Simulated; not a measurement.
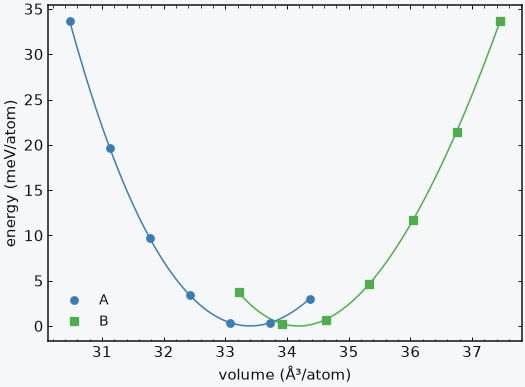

The figure compares two calculations of the energy against volume, each curve from its own zero. The first is for CdTe, space group P6_3mc (No. 186).

The cell holds 4 atoms.

Computed with an electronic-structure code: all-electron LAPW DFT, no spin polarisation; energies at scaled volumes of the given cell, shape and fractions fixed, counted from the fit's minimum, third-order Birch-Murnaghan fit. Level: PBEsol.

- k mesh: 7×7×4
- occupations: Fermi–Dirac
- smearing width: 0.05 eV
- potentials: all electron LAPW, scalar relativistic
- program settings: basis error eV/atom 0.002

In the second, Cd is replaced by Mg on all its sites, which gives MgTe in the same structure.

Question: Which of A and B is the second calculation, and what did the change do?

Answer: A. The equilibrium volume falls from 34.18 to 33.40 Å³/atom (−2.3 %) and the bulk modulus falls from 41.1 to 36.1 GPa (−12 %).

For both, limits of the calculation: shape and atomic fractions are frozen while scaling, which makes layered, chain and framework solids too stiff.

V0 and the bulk modulus come from third-order Birch–Murnaghan fits.

Run times: of two timed runs behind this (PBEsol equation of state; inputs of 4 atoms), the shorter took 2.3 min of wall time and the longer 3.9 min, on 2 threads of Arm Neoverse V1. The hosts were shared, so the times are rough. The program was a development build.
